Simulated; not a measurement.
Run report: TiO₂, geometry relaxation (part 1 of 2)

- system: TiO₂ (P4₂/mnm, 6 atoms in the cell)
- method: DFT PBE, scalar-relativistic, plane waves, PAW, no spin polarisation

The structure derives from an entry of the Crystallography Open Database. Figures and captions count atoms from 1; the log counts them from 0 in places.

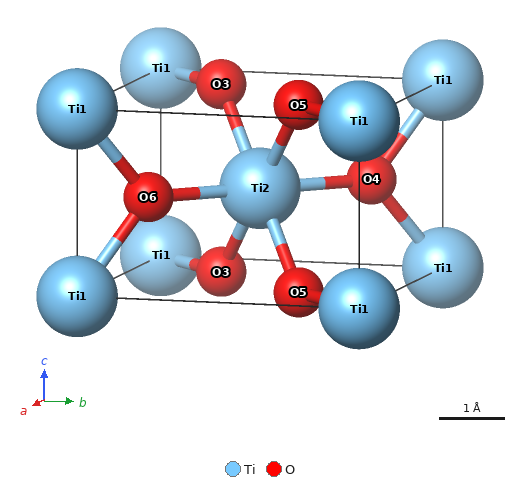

**Figure 1.** The input geometry (ball-and-stick view of the cell of the calculation, seen slightly off an axis; atoms are numbered from 1 in the order of the input). Near neighbours in the crystal (not all of them lie inside the picture): Ti has 6 O at 1.95 to 1.98 Å; O has 3 Ti at 1.95 to 1.98 Å.

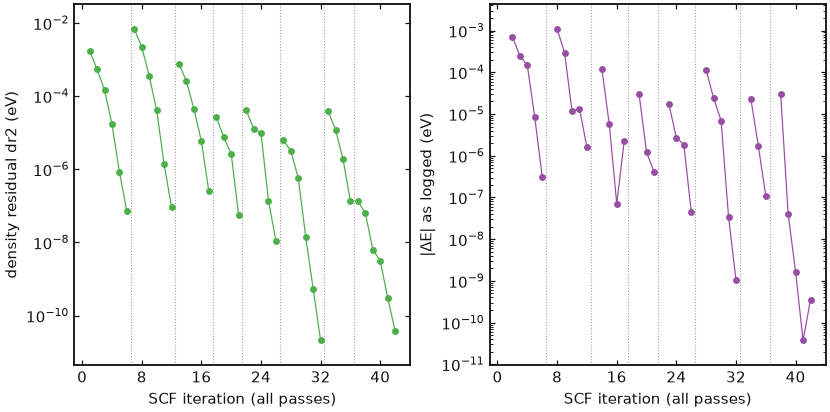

**Figure 2.** Convergence of the self-consistent field: density residual dr2 and size of the energy change against the SCF iteration. The dotted lines part the SCF passes of the relaxation: geometry steps, rejected trials and re-solves on a re-selected basis. The 8 passes take 4 to 6 iterations each, 42 in all.

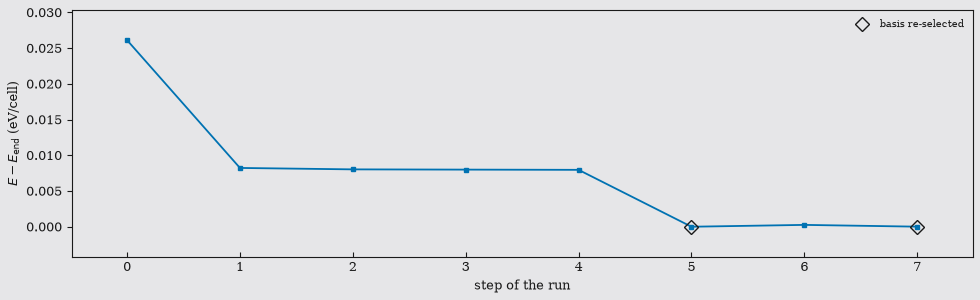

**Figure 3.** Progress of the relaxation, step by step (the first geometry is step 0 here and step 1 in the log).

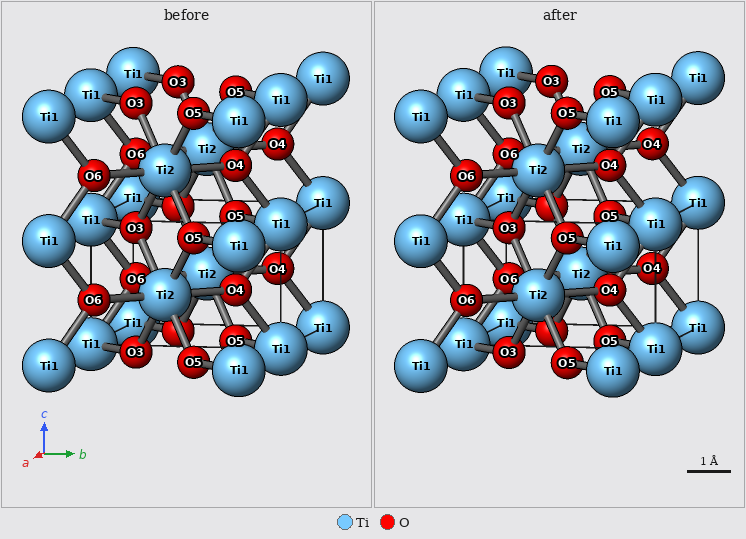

**Figure 4.** Before (left) and after (right) the relaxation, at one scale (ball-and-stick view of the cell of the calculation, repeated 2 × 1 × 2, seen slightly off an axis). Over 5 geometry steps the energy falls by 25.9 meV per cell of the calculation. Largest force component: 0.07 eV/Å at the start, under 0.0001 eV/Å at the end. The pressure goes from 5.39 to 0.01 GPa. 1 further SCF at an unchanged geometry re-selected the plane-wave basis for the new cell. No atom moves by more than 0.005 Å relative to the cell. Cell: a = b 4.592 → 4.643 Å (+1.1 %), c 2.957 → 2.964 Å (+0.2 %). Volume +2.5 %. Distances before and after: Ti1–O3 1.981 → 2.004 Å, Ti1–O4 1.947 → 1.958 Å. The space group stays P4_2/mnm (No. 136). The energy change given includes the shifts at the re-selections in mid-walk, which come without any move. A last SCF at the same geometry on a re-selected plane-wave basis shifts the energy by −0.2 meV per cell of the calculation. (Atoms are counted from 1 in the order of the input.)

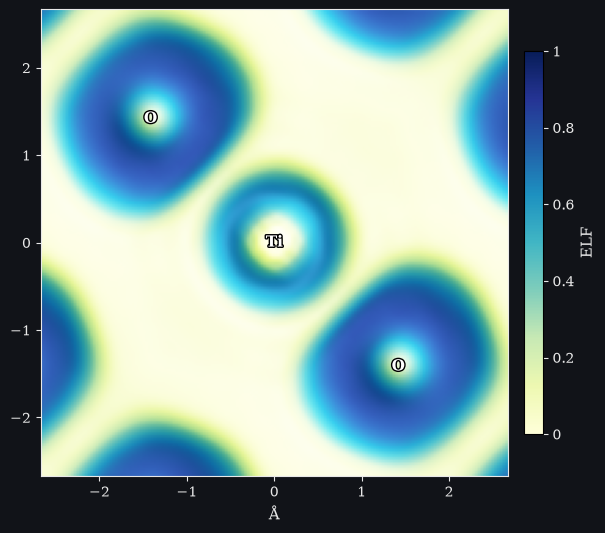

**Figure 5.** ELF on the (001) plane of the conventional cell. Atoms in the plane: Ti and O. Ti–O (2.00 Å): the ELF is about 0.20 at the midpoint. The strong features right at Ti lie inside the PAW spheres (semicore, d or f shells) and say nothing about bonding. The plotted fields are those of the smooth pseudo-waves, so they aren't physical inside the PAW spheres.

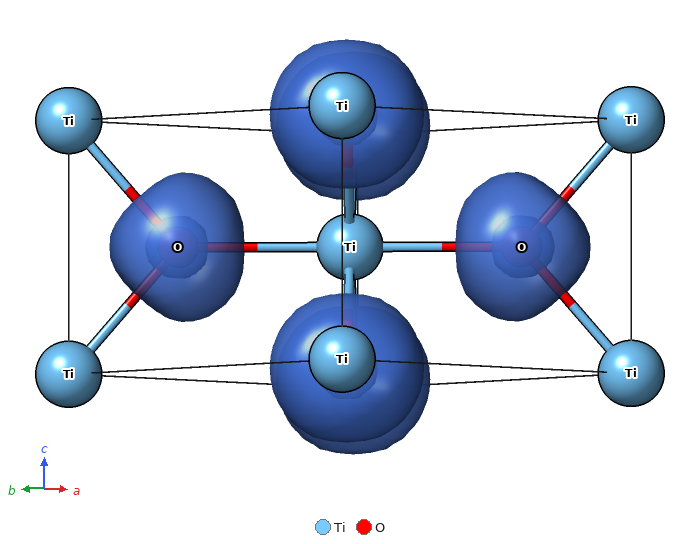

**Figure 6.** Isosurface of the electron localisation function at 0.7 (blue), seen at an oblique angle. Core shells and regions of very low density are left out. Sticks mark near contacts. The outline is the cell set on symmetry axes. Values along some short contacts: Ti–O (1.96 Å): the ELF is about 0.20 at the midpoint. Ti–O (2.00 Å): the ELF is about 0.20 at the midpoint.

The input that produced these results follows, with the program's output.

## The input
```yaml
crystal:
  lattice:
    - [4.5922, 0.0, 0.0]
    - [0.0, 4.5922, 0.0]
    - [0.0, 0.0, 2.9574]
  atoms:
    - { symbol: Ti, position: [0.0, 0.0, 0.0] }
    - { symbol: Ti, position: [0.5, 0.5, 0.5] }
    - { symbol: O, position: [0.30496, 0.30496, 0.0] }
    - { symbol: O, position: [0.19504, 0.80496, 0.5] }
    - { symbol: O, position: [0.69504, 0.69504, 0.0] }
    - { symbol: O, position: [0.80496, 0.19504, 0.5] }
basis:
  ecutwfc: 420
kpoints:
  mp_grid: { grid: [6, 6, 10] }
hamiltonian:
  xc: pbe
scf:
  occupations: { method: gaussian, width: 0.02 }
output:
  forces: true
  stress: true
  eigenvalues: true
  write_density: true
  write_potential: true
  elf: true
  volumetric_format: npy
relax:
  adjacent_minimum: "off"
  f_tol: 0.005
  max_steps: 80
  cell: { stress_tol: 0.05 }
```

Command:
```bash
dft run input.yaml --threads 8 --pin off --max-ram 22528MiB --backend cpu --events-out ev --progress --plain --runs-dir out
```

## The program's output
```
Engine: dft, x86_64-unknown-linux-gnu
Pseudopotentials: kind: paw
Pseudopotential: Ti, paw, valence charge 12, recommended cutoff 420 eV (normal), Ti.paw
Pseudopotential: O, paw, valence charge 6, recommended cutoff 420 eV (normal), O.paw
Functional definition: PBE
  parameter kappa = 0.804
  parameter beta = 0.06672455060314922
  exchange = pbe_x(kappa = kappa, mu = beta*pi^2/3)
  correlation = pbe_c(beta = beta)
Crystal: 6 atoms, lattice volume = 62.367 Å³
Basis set: ecut = 420 eV, 1217 PW (Γ), exchange–correlation on 64×64×40 points (8 copies of the dense FFT grid, shifted against one another)
Bands: 30, of which v1, the nominal top of the filled ones, is band 24 counted from 1 (23 counted from 0)
Symmetry: 16 space group operations
Space group: P42/mnm (ITA 136), of the structure as read, at distance tolerance 4.0e-5 Å
k-points: 60 of 360
Non-local potential: Ti, projectors of the file, l = 0: 3, l = 1: 2, l = 2: 3, l = 3: 1
Non-local potential: O, projectors of the file, l = 0: 2, l = 1: 2, l = 2: 1
PAW form: soft (Blöchl's): semilocal exchange-correlation on the pseudo side does not see the compensation charge
PAW one-centre angular grid: Ti, 590 points (default); XC on 64 Gauss nodes
PAW one-centre angular grid: O, 110 points (default); XC on 64 Gauss nodes
Initial density: superposition of atomic densities (neutral atoms: chi_scale 0, normalization atom), corrected by the library's trained network
Initial wavefunctions: pseudopotential atomic-orbital guess
Functional: x = pbe(κ = 0.804, μ = 0.2195149727645171), c = pbe(β = 0.06672455060314922)
SCF iter   1: F=—  HF=-7277.278015 eV  |F-HF|=—  |Δ(HF+E_count)|=         —  Δρ=2.16e-3  dr2=1.76e-3  ethr=1.77e-3  ⟨swp⟩=5.7  Hψ=7387  notcnv=0
preconditioner: auto → Resta (q_TF=auto, 2.612 Å⁻¹)  ε∞=9.0  [insulator: Δε(μ)=1.877 eV  Ē_g=9.431 eV  σ=0.020 eV  W_gap=1.00  n_scr=18 (ndim 8)  ℏωp=26.6 eV  f_vac=0.017  D(μ)=0.00/eV (n_scr^D=0)  ε∞_Penn≈9.0]
SCF iter   2: F=—  HF=-7277.278731 eV  |F-HF|=—  |Δ(HF+E_count)|=   7.16e-4  Δρ=1.29e-3  dr2=5.43e-4  ethr=3.67e-6  ⟨swp⟩=2.6  Hψ=3584  notcnv=0  defer=86
SCF iter   3: F=—  HF=-7277.278977 eV  |F-HF|=—  |Δ(HF+E_count)|=   2.46e-4  Δρ=6.39e-4  dr2=1.48e-4  ethr=1.13e-6  ⟨swp⟩=2.0  Hψ=2696  notcnv=0  defer=86
SCF iter   4: F=—  HF=-7277.279125 eV  |F-HF|=—  |Δ(HF+E_count)|=   1.48e-4  Δρ=1.82e-4  dr2=1.73e-5  ethr=3.08e-7  ⟨swp⟩=2.3  Hψ=2712  notcnv=0  defer=86
SCF iter   5: F=—  HF=-7277.279117 eV  |F-HF|=—  |Δ(HF+E_count)|=   8.34e-6  Δρ=3.50e-5  dr2=8.42e-7  ethr=3.60e-8  ⟨swp⟩=2.0  Hψ=2452  notcnv=0  defer=86
SCF iter   6: F=-7277.279117 eV  HF=-7277.279117 eV  |F-HF|=4.94e-8  |Δ(HF+E_count)|=   3.12e-7  Δρ=9.36e-6  dr2=7.03e-8  ethr=2.08e-10  ⟨swp⟩=9.0  Hψ=12098  notcnv=0
SCF 1 converged in 6 iterations: F = -7277.279117 eV  dr2 = 7.03e-8
  greatest PAW one-centre occupation: 0.999 electrons in one spin orbital (limit 2), on the Ti atom at site 0 (counted from 0), in its partial waves of l = 0
relax step   1: F+E_penalty+E_count = -7277.27911706 eV  Δ(F+E_penalty+E_count) = +0.000e0 eV  max|allowed force component| = 7.005e-2 eV/Å  Δτ_max = 0.0000 Å  P = +5.385 GPa  Ω = 62.367 Å³  (6 SCF iters, dr2 threshold 1.00e-7 eV, accepted)
Crystal: 6 atoms, lattice volume = 63.393 Å³
Basis set: ecut = 420 eV, 1241 PW (Γ), exchange–correlation on 64×64×40 points (8 copies of the dense FFT grid, shifted against one another)
Initial density: handed on by an earlier stage of this run
Initial wavefunctions: those handed on with the density
iter 1 solved again at ethr=1.36e-5 eV; its pass at ethr=3.10e-3 eV (dr2=6.54e-3 eV) is discarded
SCF iter   1: F=—  HF=-7277.298362 eV  |F-HF|=—  |Δ(HF+E_count)|=         —  Δρ=3.55e-3  dr2=6.85e-3  ethr=1.36e-5  ⟨swp⟩=1.1  Hψ=9958  notcnv=0
preconditioner: auto → Resta (q_TF=auto, 2.605 Å⁻¹)  ε∞=9.0  [insulator: Δε(μ)=1.825 eV  Ē_g=9.327 eV  σ=0.020 eV  W_gap=1.00  n_scr=18 (ndim 8)  ℏωp=26.4 eV  f_vac=0.027  D(μ)=0.00/eV (n_scr^D=0)  ε∞_Penn≈9.0]
SCF iter   2: F=—  HF=-7277.297272 eV  |F-HF|=—  |Δ(HF+E_count)|=   1.09e-3  Δρ=1.81e-3  dr2=2.19e-3  ethr=1.36e-5  ⟨swp⟩=2.0  Hψ=3120  notcnv=0
SCF iter   3: F=—  HF=-7277.296977 eV  |F-HF|=—  |Δ(HF+E_count)|=   2.95e-4  Δρ=6.79e-4  dr2=3.54e-4  ethr=4.56e-6  ⟨swp⟩=2.0  Hψ=2847  notcnv=0
SCF iter   4: F=—  HF=-7277.296989 eV  |F-HF|=—  |Δ(HF+E_count)|=   1.17e-5  Δρ=2.09e-4  dr2=4.12e-5  ethr=7.37e-7  ⟨swp⟩=2.4  Hψ=2658  notcnv=0
SCF iter   5: F=—  HF=-7277.297002 eV  |F-HF|=—  |Δ(HF+E_count)|=   1.34e-5  Δρ=4.50e-5  dr2=1.38e-6  ethr=8.59e-8  ⟨swp⟩=2.0  Hψ=2662  notcnv=0
SCF iter   6: F=-7277.297004 eV  HF=-7277.297004 eV  |F-HF|=3.85e-8  |Δ(HF+E_count)|=   1.60e-6  Δρ=1.06e-5  dr2=9.14e-8  ethr=1.25e-9  ⟨swp⟩=9.5  Hψ=12240  notcnv=0
SCF 2 converged in 6 iterations: F = -7277.297004 eV  dr2 = 9.14e-8
  greatest PAW one-centre occupation: 0.999 electrons in one spin orbital (limit 2), on the Ti atom at site 1 (counted from 0), in its partial waves of l = 0
relax step   2: F+E_penalty+E_count = -7277.29700388 eV  Δ(F+E_penalty+E_count) = -1.789e-2 eV  max|allowed force component| = 3.043e-2 eV/Å  Δτ_max = 0.0032 Å  P = +1.415 GPa  Ω = 63.393 Å³  energy of the carried Pulay correction = -4.698e-3 eV  (6 SCF iters, dr2 threshold 6.00e-7 eV, accepted)
Crystal: 6 atoms, lattice volume = 63.806 Å³
iter 1 solved again at ethr=1.89e-6 eV; its pass at ethr=3.10e-3 eV (dr2=9.07e-4 eV) is discarded
SCF iter   1: F=—  HF=-7277.297318 eV  |F-HF|=—  |Δ(HF+E_count)|=         —  Δρ=1.20e-3  dr2=7.67e-4  ethr=1.89e-6  ⟨swp⟩=2.0  Hψ=9607  notcnv=0
preconditioner: auto → Resta (q_TF=auto, 2.602 Å⁻¹)  ε∞=9.0  [insulator: Δε(μ)=1.841 eV  Ē_g=9.301 eV  σ=0.020 eV  W_gap=1.00  n_scr=18 (ndim 8)  ℏωp=26.3 eV  f_vac=0.025  D(μ)=0.00/eV (n_scr^D=0)  ε∞_Penn≈9.0]
SCF iter   2: F=—  HF=-7277.297195 eV  |F-HF|=—  |Δ(HF+E_count)|=   1.22e-4  Δρ=6.07e-4  dr2=2.53e-4  ethr=1.60e-6  ⟨swp⟩=2.0  Hψ=2760  notcnv=0
SCF iter   3: F=—  HF=-7277.297201 eV  |F-HF|=—  |Δ(HF+E_count)|=   5.71e-6  Δρ=2.48e-4  dr2=4.41e-5  ethr=5.26e-7  ⟨swp⟩=2.0  Hψ=2217  notcnv=0
SCF iter   4: F=—  HF=-7277.297201 eV  |F-HF|=—  |Δ(HF+E_count)|=   7.05e-8  Δρ=8.27e-5  dr2=5.85e-6  ethr=9.18e-8  ⟨swp⟩=2.6  Hψ=2772  notcnv=0
SCF iter   5: F=-7277.297204 eV  HF=-7277.297203 eV  |F-HF|=2.43e-7  |Δ(HF+E_count)|=   2.25e-6  Δρ=1.82e-5  dr2=2.49e-7  ethr=1.25e-9  ⟨swp⟩=6.4  Hψ=11305  notcnv=0
SCF 3 converged in 5 iterations: F = -7277.297204 eV  dr2 = 2.49e-7
relax step   3: F+E_penalty+E_count = -7277.29720360 eV  Δ(F+E_penalty+E_count) = -1.997e-4 eV  max|allowed force component| = 1.552e-2 eV/Å  Δτ_max = 0.0028 Å  P = -0.050 GPa  Ω = 63.806 Å³  energy of the carried Pulay correction = -6.564e-3 eV  (5 SCF iters, dr2 threshold 6.00e-7 eV, accepted)
Crystal: 6 atoms, lattice volume = 63.825 Å³
iter 1 solved again at ethr=4.49e-8 eV; its pass at ethr=3.10e-3 eV (dr2=2.16e-5 eV) is discarded
SCF iter   1: F=—  HF=-7277.297210 eV  |F-HF|=—  |Δ(HF+E_count)|=         —  Δρ=2.06e-4  dr2=2.63e-5  ethr=4.49e-8  ⟨swp⟩=2.3  Hψ=9501  notcnv=0
preconditioner: auto → Resta (q_TF=auto, 2.602 Å⁻¹)  ε∞=9.0  [insulator: Δε(μ)=1.850 eV  Ē_g=9.306 eV  σ=0.020 eV  W_gap=1.00  n_scr=18 (ndim 8)  ℏωp=26.3 eV  f_vac=0.024  D(μ)=0.00/eV (n_scr^D=0)  ε∞_Penn≈9.0]
SCF iter   2: F=—  HF=-7277.297240 eV  |F-HF|=—  |Δ(HF+E_count)|=   2.96e-5  Δρ=1.18e-4  dr2=7.52e-6  ethr=4.49e-8  ⟨swp⟩=2.2  Hψ=2697  notcnv=0
SCF iter   3: F=—  HF=-7277.297239 eV  |F-HF|=—  |Δ(HF+E_count)|=   1.21e-6  Δρ=6.36e-5  dr2=2.66e-6  ethr=1.57e-8  ⟨swp⟩=2.1  Hψ=2548  notcnv=0
SCF iter   4: F=-7277.297238 eV  HF=-7277.297238 eV  |F-HF|=3.88e-8  |Δ(HF+E_count)|=   4.16e-7  Δρ=1.40e-5  dr2=5.55e-8  ethr=7.55e-10  ⟨swp⟩=6.7  Hψ=11410  notcnv=0
SCF 4 converged in 4 iterations: F = -7277.297238 eV  dr2 = 5.55e-8
relax step   4: F+E_penalty+E_count = -7277.29723837 eV  Δ(F+E_penalty+E_count) = -3.477e-5 eV  max|allowed force component| = 1.382e-2 eV/Å  Δτ_max = 0.0002 Å  P = -0.062 GPa  Ω = 63.825 Å³  energy of the carried Pulay correction = -6.649e-3 eV  (4 SCF iters, dr2 threshold 3.62e-7 eV, accepted)
Crystal: 6 atoms, lattice volume = 63.831 Å³
iter 1 solved again at ethr=7.45e-8 eV; its pass at ethr=3.10e-3 eV (dr2=3.58e-5 eV) is discarded
SCF iter   1: F=—  HF=-7277.297256 eV  |F-HF|=—  |Δ(HF+E_count)|=         —  Δρ=2.48e-4  dr2=4.16e-5  ethr=7.45e-8  ⟨swp⟩=2.0  Hψ=9470  notcnv=0
preconditioner: auto → Resta (q_TF=auto, 2.602 Å⁻¹)  ε∞=9.0  [insulator: Δε(μ)=1.857 eV  Ē_g=9.309 eV  σ=0.020 eV  W_gap=1.00  n_scr=18 (ndim 8)  ℏωp=26.3 eV  f_vac=0.024  D(μ)=0.00/eV (n_scr^D=0)  ε∞_Penn≈9.0]
SCF iter   2: F=—  HF=-7277.297273 eV  |F-HF|=—  |Δ(HF+E_count)|=   1.71e-5  Δρ=1.42e-4  dr2=1.30e-5  ethr=7.45e-8  ⟨swp⟩=2.5  Hψ=2558  notcnv=0
SCF iter   3: F=—  HF=-7277.297271 eV  |F-HF|=—  |Δ(HF+E_count)|=   2.69e-6  Δρ=1.22e-4  dr2=9.83e-6  ethr=2.71e-8  ⟨swp⟩=2.0  Hψ=2759  notcnv=0
SCF iter   4: F=—  HF=-7277.297269 eV  |F-HF|=—  |Δ(HF+E_count)|=   1.85e-6  Δρ=1.98e-5  dr2=1.39e-7  ethr=2.05e-8  ⟨swp⟩=2.1  Hψ=2352  notcnv=0
SCF iter   5: F=-7277.297269 eV  HF=-7277.297269 eV  |F-HF|=1.09e-10  |Δ(HF+E_count)|=   4.51e-8  Δρ=4.66e-6  dr2=1.09e-8  ethr=2.00e-10  ⟨swp⟩=7.5  Hψ=10139  notcnv=0
SCF 5 converged in 5 iterations: F = -7277.297269 eV  dr2 = 1.09e-8
```
